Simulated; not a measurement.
Si$_{7}$O$_{16}$ (charge +2): single-point calculation (part 2 of 2)

Continued. System: Si$_{7}$O$_{16}$ (defect cell, 23 atoms in the cell, total charge +2). Method: DFT, PBE, plane waves, PAW, spin-polarised; cutoff 420 eV, 2×2×2 k-mesh, Fermi–Dirac smearing of 0.05 eV, collinear spins. The structure derives from a Materials Project entry.

Geometry of the input (Å; fractional positions):
```
-5.0833  -5.0833  0.0000
-5.0833  5.0833  0.0000
5.0833  0.0000  -7.0989
Si 0.0250  0.7533  0.5030
Si 0.6057  0.8672  0.2587
Si 0.1353  0.3324  0.2584
Si 0.8538  0.6324  0.7352
Si 0.3848  0.1617  0.7485
Si 0.2141  0.4974  1.0016
Si 0.7217  0.9925  0.9980
O  0.4873  0.2685  0.6516
O  -0.0111  0.7457  0.6738
O  0.9548  0.1275  0.1584
O  0.3905  0.7053  0.1685
O  0.3627  0.2781  0.3864
O  0.8110  0.7826  0.3542
O  -0.0009  0.5553  0.8859
O  0.5832  0.1331  0.9077
O  0.2886  0.3512  0.8470
O  0.7243  0.7872  0.8247
O  0.6977  0.4400  0.5136
O  0.2135  0.9492  0.5940
O  0.6092  0.9216  0.0984
O  0.1672  0.3636  0.0971
O  0.6287  0.0855  0.4509
O  0.0866  0.5382  0.3941
```

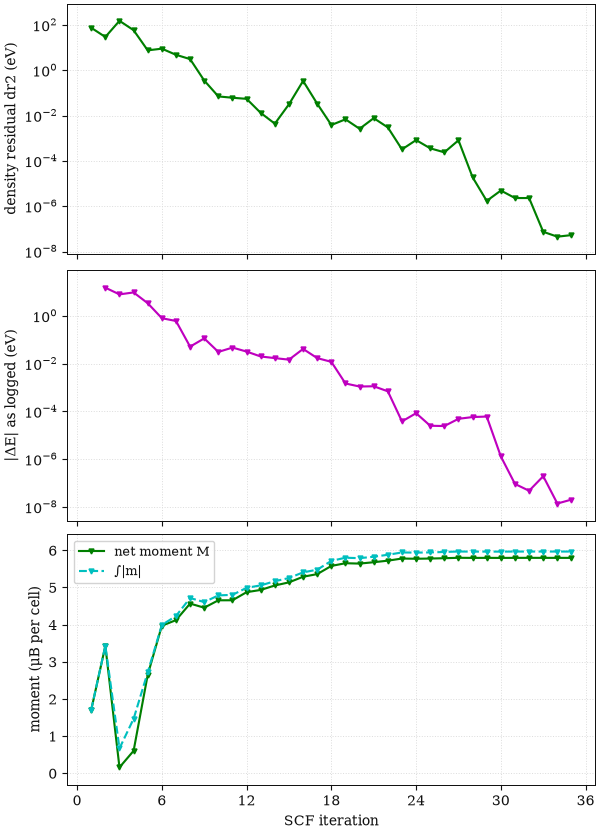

*Convergence of the self-consistent field: density residual dr2, size of the energy change and magnetic moment against the SCF iteration.*

The residual falls unevenly and jumps up by a factor of two or more 7 times on the way down. The net moment goes from 1.7 to 5.8 μB per cell, with excursions between 0.2 and 5.8 on the way.

```
SCF converged after 35 iterations
Magnetization: 5.7973 μB (63.8986 up, 58.1014 down)
Absolute magnetization: 5.9676 μB (∫|ρ↑−ρ↓|, with the PAW one-centre terms)
Spin contamination: 0.0644 ħ² per cell (⟨S²⟩ above its minimum at these occupations)
Per-site moments (μB) at R_I (Å): [(-0.0009050175413885963, 0.6686781808276144), (-0.0019718705545210026, 0.6638856277506122), (0.0018047255956762371, 0.6664287010253316), (-0.0037982170896041505, 0.6649222762069311), (-0.0026016483849513566, 0.6648608691670387), (0.0003231641103717927, 0.6686018979339369), (4.943445917110691e-5, 0.6697400830110235), (0.9307604077049588, 0.7017523897105507), (0.13482236233334652, 0.6753527730687211), (0.061143744792568164, 0.6682623776288222), (0.05396426689038485, 0.6665853318893235), (0.9193708199050683, 0.7059512566534559), (0.12069225066479312, 0.6712560666024601), (0.05684069943437457, 0.6649222762069311), (0.07407570871214371, 0.6667331672934694), (0.09555027653641518, 0.6648608691670387), (0.05629104647179759, 0.6650554367056314), (0.9272391258458725, 0.7056072986925234), (0.04408395285592584, 0.6659418266792558), (0.06559791752960302, 0.6638856277506122), (0.07070840198047551, 0.6664287010253316), (0.9317153042583298, 0.7036591497425566), (0.07120775800126389, 0.6668867598999434)]
Free energy (F): -13541.876696 eV
Harris-Foulkes:  -13541.876696 eV  (|F-HF|=3.61e-8)
Internal energy: -13541.793471 eV  (E = F + TS)
E sigma→0 (E₀):  -13541.835084 eV
Entropy (-TS):   -0.083225 eV (-3.618 meV/atom)
Fermi energy:    -0.132273 eV
--- Per-component energies (eV) ---
  E_band       = -842.518647
  E_kinetic    = 3100.880290
  E_local      = -9179.291936  (includes V_loc(G=0)·N_el)
  E_nonlocal   = 934.387581
  E_hartree    = 3351.946148
  E_xc         = -1544.929592
  E_vxc        = -1804.906464  (∫ρ·V_xc dr)
  E_paw        = -6125.793887  (= ΣΔE_a)
  E_vpaw       = -597.519749  (= ΣTr[D̂ρ^β])
  E_aug_tail   = 0.040039  (compensation charges beyond the density's cutoff)
  E_ewald      = -4079.032115
  E_smearing   = -0.083225  (= −TS)
  E_closure    = -0.000000  (closes the sum)
  E_deformation_potential = 18.242634  (in the stress; not in F)
  Σ components = -13541.876696   (vs F -13541.876696, Δ=0.00e0)
--- Forces (eV/Å), atoms counted from 1 ---
  atom   1  Si    -0.13029808     0.09534158    -0.05950865
  atom   2  Si     0.07623396    -0.15920319    -0.00338412
  atom   3  Si     0.04595953     0.13331722     0.08684403
  atom   4  Si    -0.11850871    -0.03616061    -0.06512852
  atom   5  Si     0.24951518    -0.05805884     0.03809119
  atom   6  Si     0.01504005     0.03256508    -0.00264927
  atom   7  Si    -0.02814607     0.02846069    -0.01605852
  atom   8  O     -0.11661007     0.02299530     0.03201234
  atom   9  O      0.10931456     0.00838912     0.00729569
  atom  10  O     -0.00233903    -0.02194939    -0.00348334
  atom  11  O     -0.02437955     0.01391223    -0.00065122
  atom  12  O     -0.02734184     0.06367951    -0.05978986
  atom  13  O      0.00890502     0.04124388    -0.01224791
  atom  14  O      0.01389766     0.00847091     0.06941305
  atom  15  O     -0.04952669     0.02305241     0.04634323
  atom  16  O     -0.03908422    -0.01148637    -0.01255415
  atom  17  O      0.03859378     0.04269717    -0.01765200
  atom  18  O      0.04068794    -0.09363595     0.08547159
  atom  19  O     -0.05964346     0.00123929    -0.01772011
  atom  20  O     -0.02708750     0.02039606    -0.02766176
  atom  21  O      0.03789199    -0.03131433    -0.06927457
  atom  22  O     -0.03476141     0.03335009    -0.04287585
  atom  23  O      0.02168264    -0.15733126     0.04509308
  max |Σ_I F_I| component: 7.56e-5 eV/Å
--- Band table (eV; the first three rows and the last of 16) ---
  k-point 0 ↑: bands = ["-19.3066", "-18.6064", "-18.5312", "-18.4636", "-18.4392", "-18.4371", "-18.2518", "-17.5497", "-17.4740", "-17.4317", "-17.4073", "-17.3973", "-17.3568", "-17.3396", "-17.3227", "-17.1355", "-9.2744", "-7.6719", "-7.4710", "-7.2236", "-7.1732", "-7.1581", "-5.7550", "-5.5972", "-5.5419", "-5.3655", "-5.2670", "-5.1832", "-4.9694", "-3.9058", "-3.6270", "-3.2442", "-3.1307", "-3.0273", "-2.9210", "-2.8516", "-2.8294", "-2.7025", "-2.6493", "-2.4867", "-2.3430", "-2.2537", "-2.2302", "-2.1693", "-2.1073", "-2.0316", "-1.7259", "-1.6835", "-1.6132", "-1.5706", "-1.5203", "-1.4789", "-1.4316", "-1.3396", "-1.1523", "-1.0469", "-0.9738", "-0.9012", "-0.7984", "-0.7249", "-0.6380", "-0.3336", "-0.2806", "-0.2219", "5.8818", "8.7849", "8.8070", "8.8844", "8.9389", "9.1326", "9.2712", "9.3099", "9.4682", "9.5296", "9.5562", "9.6032", "9.6596", "10.0974", "10.3056", "10.5582", "10.6156", "10.9251", "10.9724", "11.0978", "11.2503"]
  k-point 1 ↑: bands = ["-19.0892", "-19.0722", "-18.5684", "-18.4939", "-18.4381", "-18.3026", "-17.7826", "-17.7557", "-17.4674", "-17.4551", "-17.4250", "-17.3987", "-17.3538", "-17.3405", "-17.3302", "-17.1848", "-8.8347", "-8.5588", "-7.4867", "-7.2192", "-7.1722", "-6.5189", "-6.0289", "-5.4972", "-5.4614", "-5.3974", "-5.3490", "-5.1407", "-4.9474", "-3.9888", "-3.7080", "-3.2099", "-3.1084", "-2.8343", "-2.7853", "-2.7661", "-2.7480", "-2.6549", "-2.5117", "-2.4652", "-2.3919", "-2.3578", "-2.2775", "-2.2118", "-2.1065", "-2.0831", "-1.9438", "-1.8726", "-1.7727", "-1.7426", "-1.6443", "-1.4165", "-1.3922", "-1.3177", "-1.0630", "-1.0001", "-0.8948", "-0.6498", "-0.6338", "-0.6027", "-0.5602", "-0.5185", "-0.4102", "-0.3905", "6.8907", "7.0878", "8.5463", "8.5620", "8.8110", "8.9139", "9.2417", "9.4650", "9.4931", "9.7235", "9.9824", "10.0885", "10.1801", "10.4870", "10.6278", "10.7881", "10.8693", "10.9392", "11.0459", "11.1936", "11.3933"]
  k-point 2 ↑: bands = ["-19.0742", "-19.0178", "-18.7091", "-18.6523", "-18.2524", "-18.1858", "-17.8286", "-17.7275", "-17.5371", "-17.4640", "-17.4251", "-17.3814", "-17.3715", "-17.3627", "-17.3378", "-17.1316", "-8.7757", "-8.4451", "-8.0090", "-7.2573", "-6.7155", "-6.3697", "-6.0194", "-5.6438", "-5.4921", "-5.3628", "-5.3253", "-5.2696", "-4.9247", "-3.9884", "-3.7147", "-3.4101", "-3.1007", "-3.0295", "-2.8926", "-2.7507", "-2.6818", "-2.6223", "-2.5685", "-2.5592", "-2.3328", "-2.2629", "-2.1979", "-2.1130", "-2.0627", "-1.9646", "-1.8253", "-1.7820", "-1.6441", "-1.6221", "-1.5856", "-1.4722", "-1.3619", "-1.3104", "-1.1464", "-1.0480", "-0.8926", "-0.8401", "-0.7305", "-0.6735", "-0.5595", "-0.5357", "-0.3942", "-0.3724", "6.9755", "7.3594", "8.2214", "8.6805", "8.9597", "9.2638", "9.3088", "9.4020", "9.5522", "9.6133", "9.6702", "9.7824", "9.8218", "9.9184", "10.3722", "10.6479", "10.8043", "10.8794", "10.8963", "11.1034", "11.2711"]
  k-point 7 ↓: bands = ["-18.7560", "-18.7383", "-18.7319", "-18.2399", "-17.7816", "-17.7501", "-17.7336", "-17.3155", "-17.2993", "-17.2909", "-17.2272", "-17.2117", "-16.5169", "-15.8185", "-15.7365", "-15.4948", "-8.4202", "-8.3730", "-8.3241", "-7.1993", "-6.1497", "-6.1424", "-6.0748", "-5.4786", "-5.4305", "-5.3221", "-5.3019", "-5.2894", "-3.9311", "-3.2641", "-3.0159", "-2.8692", "-2.6475", "-2.6076", "-2.5214", "-2.3286", "-2.2845", "-2.1676", "-2.0995", "-1.9759", "-1.8742", "-1.7971", "-1.7503", "-1.5738", "-1.5075", "-1.4916", "-1.4275", "-1.3114", "-1.2262", "-1.1505", "-1.0428", "-0.8866", "-0.6747", "-0.6270", "-0.5177", "-0.4425", "-0.2072", "-0.1705", "-0.0639", "0.7000", "0.8030", "1.0013", "1.2616", "1.3394", "7.6516", "7.7535", "7.9067", "8.3375", "9.1577", "9.2404", "9.3816", "9.4969", "9.5309", "9.6890", "9.8380", "9.9536", "10.1865", "10.2645", "10.3402", "10.4005", "10.5497", "10.6897", "10.9129", "11.2641", "11.7033"]
```

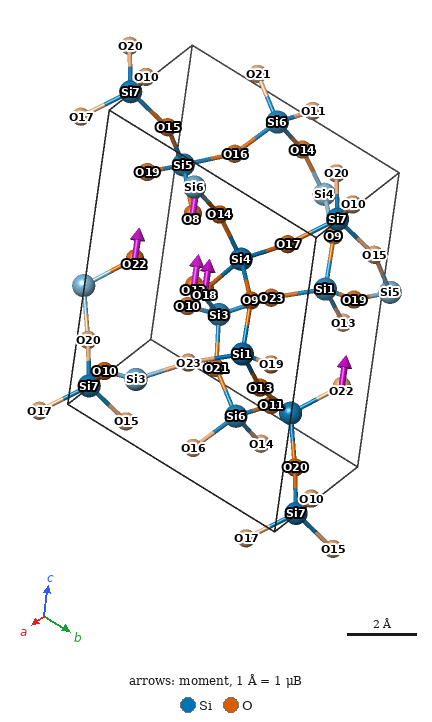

*Magnetic moments of the sites as pink arrows (ball-and-stick view of the cell of the calculation, seen slightly off an axis; neighbours outside the cell are drawn fainter; atoms are numbered from 1 in the order of the input); small moments hardly show. The run is collinear, so the axis drawn is arbitrary.*

Site moments: O8, O18, O22 (0.93 μB); O12 (0.92 μB); O9 (0.13 μB); O13 (0.12 μB); O16 (0.10 μB); O15, O20, O21, O23 (0.07 μB); O10, O14, O17 (0.06 μB), among others. They are counted near the atoms and needn't add up to the moment of the cell.

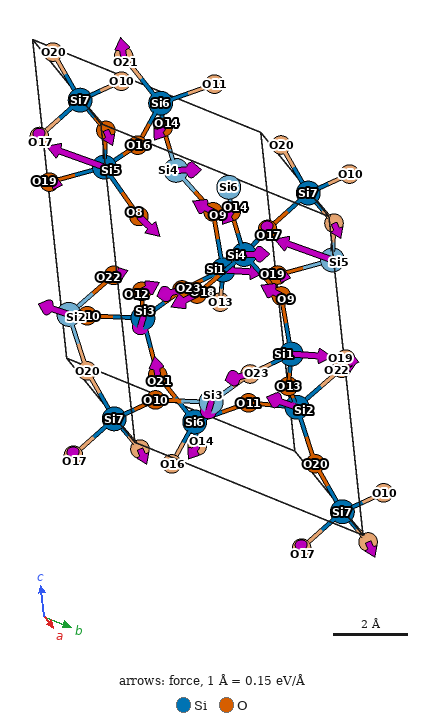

*Forces on the atoms as pink arrows (ball-and-stick view of the cell of the calculation, seen slightly off an axis; neighbours outside the cell are drawn fainter; atoms are numbered from 1 in the order of the input).*

The largest act on Si5 (0.26 eV/Å); Si2 (0.18 eV/Å); Si1 (0.17 eV/Å); Si3 (0.17 eV/Å), among others. 

**Summary**

| quantity | value |
| --- | --- |
| outcome | converged |
| electrons treated | 122 |
| free energy | −13541.8767 eV |
| Fermi energy | −0.132 eV |
| gap on the k-point mesh | none (metallic) |
| net moment of the cell | 5.80 μB |
| integrated absolute moment | 5.97 μB |
| largest force (length of the vector) | 0.259 eV/Å |
| hardware | 4 threads of Intel Xeon @ 2.50GHz (Skylake/Cascade Lake), 189 GiB of memory available, shared host |
| wall time | 36 s (CPU time 2.1 min) |
| peak memory | 1.2 GiB |

**Notes**

Settings noted for this run: scf.occupations.method set to fermi_dirac (from gaussian); scf.occupations.width set to 0.05 (from 0.01); total_charge set to 2 (from 1). The cell is charged and computed with a neutralising background, so its energy and pressure depend on the cell and aren't those of a real crystal. The k-point mesh may be coarse for a cell of this size, so the results may not be converged.
